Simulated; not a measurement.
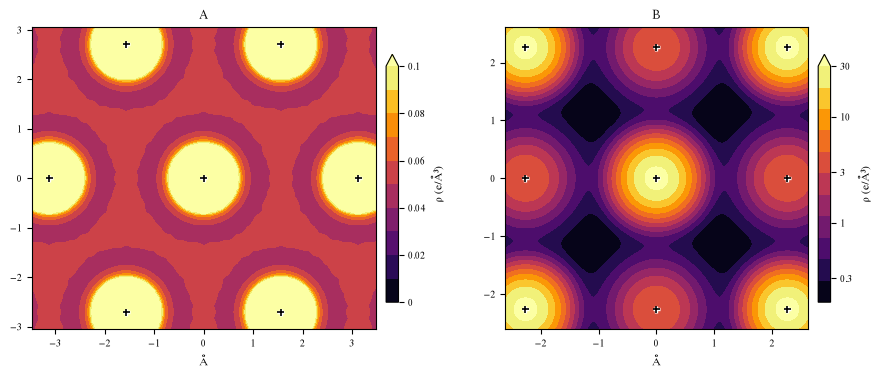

The valence pseudo-density of 2 systems, each on a plane through atoms (crosses mark nuclei in the plane).

Method: DFT r2SCAN, scalar-relativistic, plane waves, PAW.

System 1: Li, the (111) plane of the conventional cell. Space group Fm-3m; changed on purpose from its base cell (volume × 1.03); computed without spin polarisation.

System 2: HfN, the (010) plane of the conventional cell. Space group Fm-3m; a cell that goes back to a database of computed crystals (as listed there, or changed since), not necessarily the ambient phase; computed without spin polarisation.

```xyz
8
Lattice="4.5255 0.0000 0.0000 0.0000 4.5255 0.0000 0.0000 0.0000 4.5255" Properties=species:S:1:pos:R:3 pbc="T T T"
Hf    0.0000    0.0000    0.0000
Hf    2.2627    2.2627    0.0000
Hf    2.2627    0.0000    2.2627
Hf    0.0000    2.2627    2.2627
N     2.2627    0.0000    0.0000
N     0.0000    2.2627    0.0000
N     0.0000    0.0000    2.2627
N     2.2627    2.2627    2.2627
```

Question: Match each panel to its system.

Answer: Panel A is system 1, Li: the plane holds Li. Li–Li (3.13 Å): the density is about 0.05 e/Å³ at the midpoint. Panel B is system 2, HfN: the plane holds Hf and N. Hf–N (2.26 Å): ρ is about 0.5 e/Å³ halfway.

Wall times: r2SCAN single point, 2.7 s on one thread of Arm Neoverse V2; r2SCAN cell relaxation (2 atoms), 35 s on one thread of Intel Xeon Platinum 8259CL (Skylake/Cascade Lake). The times give a sense of scale, and aren't a controlled comparison. The hosts were shared, and the program was a development build.
